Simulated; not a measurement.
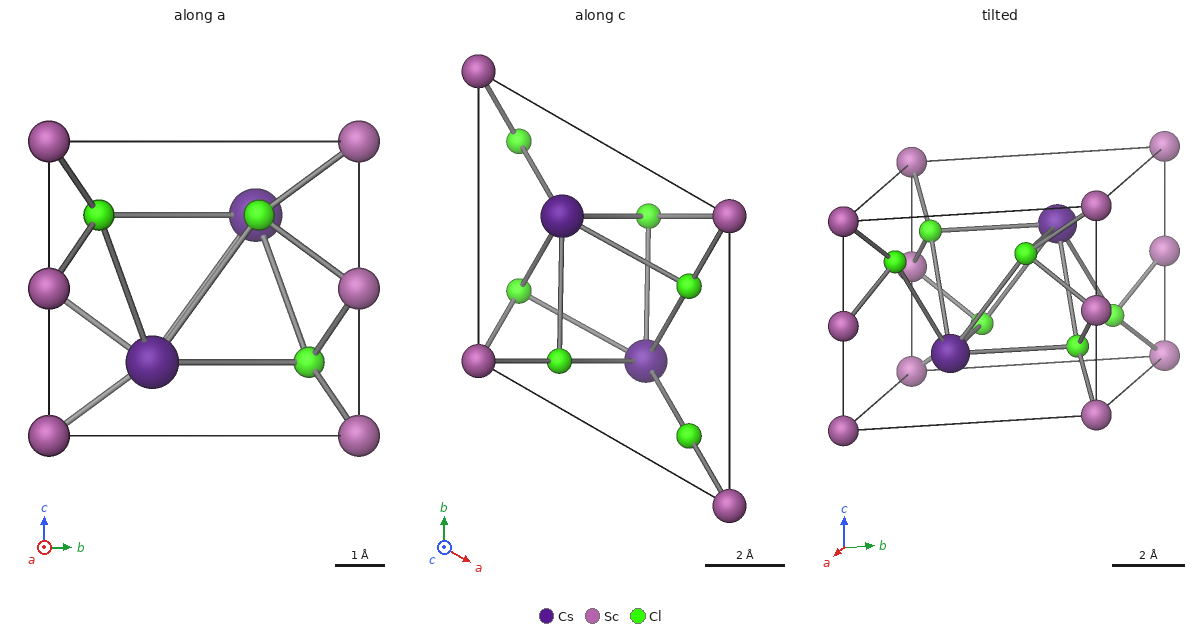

A ball-and-stick rendering, viewed along the a axis, along the c axis and slightly off an axis. Lines trace the edges of the conventional unit cell.

Pairs joined by sticks: Cl–Cs up to 4.50 Å, Cl–Sc up to 3.21 Å (cut-off distances).

Read off the composition.

Answer. CsScCl₃. The cell holds 2 Cs, 2 Sc, 6 Cl, counting shared atoms by their share.

State the lattice type.

Answer. Primitive hexagonal.

What is the Hermann-Mauguin symbol of the space group?

Answer. P6_3/mmc (No. 194), with Cs on 2d, Sc on 2a and Cl on 6h.

What kind of network do the bonds form?

Answer. With all bonds counted the structure is a three-dimensional framework. Leaving out the bonds to Cs, what remains is ScCl3 chains along [001].

Its origin is a structure as deposited in the Crystallography Open Database. Earlier steps of the study, as a rule a relaxation of our own, may have changed the cell and positions, so they can lie some per cent off the listed ones. The program was used for an electronic-structure calculation on it.

Run time: the PBE single point behind this (10 atoms in its input) took 10 s (wall time) on one thread of Arm Neoverse V1, with a peak memory of 0.52 GiB. Launch command: `dft run input.yaml --threads 1 --pin off --max-ram 2560MiB --backend cpu --events-out ev --progress --plain --runs-dir out`. The host was shared, and the program was a development build.
